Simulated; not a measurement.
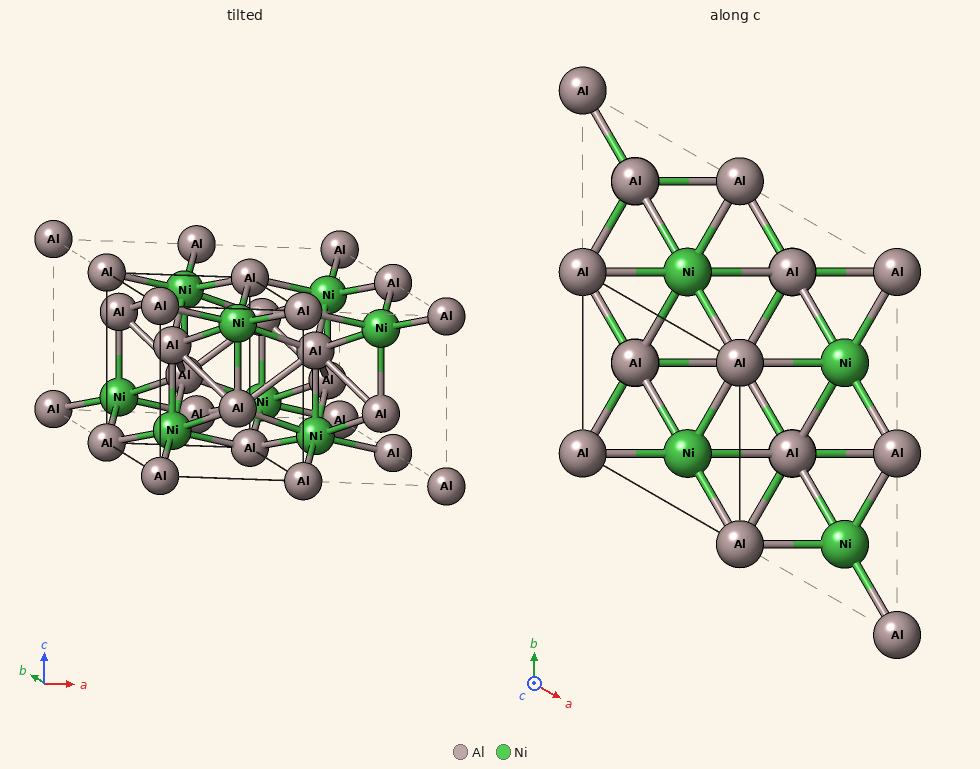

Ball-and-stick drawing of the structure, looking slightly off an axis and along the c axis. The structure is repeated 2×2×1 times; solid lines mark one simulation cell.

Here is the input:
```yaml
crystal:
  lattice:
    - [4.0427421002, 0.0, 0.0]
    - [-2.0213710501, 3.5011173598, 0.0]
    - [0.0, 0.0, 4.9053659425]
  atoms:
    - { symbol: Al, position: [0.0, 0.0, 0.0] }
    - { symbol: Al, position: [0.3333333333, 0.6666666667, 0.647616102] }
    - { symbol: Al, position: [0.6666666667, 0.3333333333, 0.352383898] }
    - { symbol: Ni, position: [0.3333333333, 0.6666666667, 0.1465844826] }
    - { symbol: Ni, position: [0.6666666667, 0.3333333333, 0.8534155174] }
basis:
  ecutwfc: 420
kpoints:
  mp_grid: { grid: [12, 12, 8] }
  band_path:
    path:
      - [[0.0, 0.0, 0.0], [0.5, 0.0, 0.0], [0.33333333, 0.33333333, 0.0], [0.0, 0.0, 0.0], [0.0, 0.0, 0.5], [0.5, 0.0, 0.5], [0.33333333, 0.33333333, 0.5], [0.0, 0.0, 0.5]]
      - [[0.5, 0.0, 0.5], [0.5, 0.0, 0.0]]
      - [[0.33333333, 0.33333333, 0.5], [0.33333333, 0.33333333, 0.0]]
    npoints: 14
hamiltonian:
  xc: pbe
scf:
  occupations: { method: gaussian, width: 0.1 }
  n_extra_bands: 12
output:
  forces: true
  stress: true
  eigenvalues: true
  populations: true
  dos: { projected: true, de: 0.02, nscf_kmesh: { grid: [18, 18, 12] } }
  bader: true
  write_density: true
  write_potential: true
  elf: true
  volumetric_format: npy
```
Run as:
```sh
dft run input.yaml --threads 1 --pin off --max-ram 2560MiB --backend cpu --events-out ev --progress --plain --runs-dir out
```

The calculation used DFT PBE, scalar-relativistic, plane waves, PAW, with cutoff 420 eV, a 12×12×8 k-point grid, Gaussian smearing of 0.1 eV, no spin polarisation (a spin-restricted run, not always the ground state).

Is the electronic structure metallic or gapped?

No gap: in this calculation bands cross the Fermi level.

Under what pressure is the structure?

The computed pressure is 0.0 GPa, close to zero.

The initial geometry was a structure listed in the Materials Project. Earlier steps of the study may have refined or changed the cell and positions. A calculation with the program used it as input.

Time and hardware: the PBE single point behind this (5 atoms in its input) needed 2 min of wall time on one thread of Arm Neoverse V1. The host was shared, and the program was a development build.
